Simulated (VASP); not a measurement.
System: Sb, space group Pm-3m (No. 221).

Structure:
```
Sb
1.0
     3.05227    0.00000    0.00000
     0.00000    3.05227    0.00000
     0.00000    0.00000    3.05227
Sb
1
Direct
  0.00000 0.00000 0.00000
```

Computed with VASP 6.6.1: plane-wave DFT, no spin polarisation; energies at scaled volumes of the given cell, shape and fractions fixed, counted from the fit's minimum, third-order Birch-Murnaghan fit. Level: LDA.

k mesh 8×8×8; occupations Fermi–Dirac; smearing width 0.05 eV; potentials VASP PAW LDA potentials, recommended; wave cutoff 520 eV.

Describe the result: the energy and pressure against volume. The volume takes the values 27.30, 27.87, 28.44, 29.00, 29.57 Å³/atom.

A third-order Birch–Murnaghan fit gives V0 = 28.43 Å³/atom, B0 = 68.2 GPa and B′ = 4.2. The energy is 10.31 meV/atom at volume 27.30 Å³/atom and 9.11 meV/atom at 29.57 Å³/atom; the lowest computed point is at volume 28.44 Å³/atom (0.00 meV/atom), and no other minimum shows. The pressure falls from 3.00 GPa at volume 27.30 Å³/atom to −2.47 GPa at 29.57 Å³/atom, and changes sign near 28.43 Å³/atom.

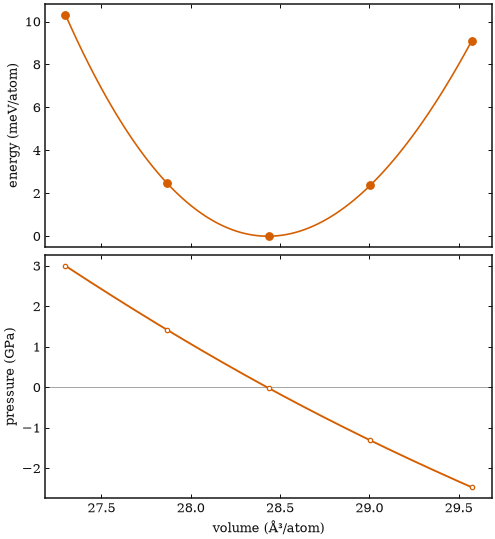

Timing: 6 timed runs behind this (LDA equation of state) took 2.9 to 16 s of wall time each (median 3.2 s), on one MPI rank of Intel Xeon Platinum 8375C (Ice Lake). Launch command: `mpirun -np 1 vasp_std > vasp.out`. The hosts were shared, so the times are rough.
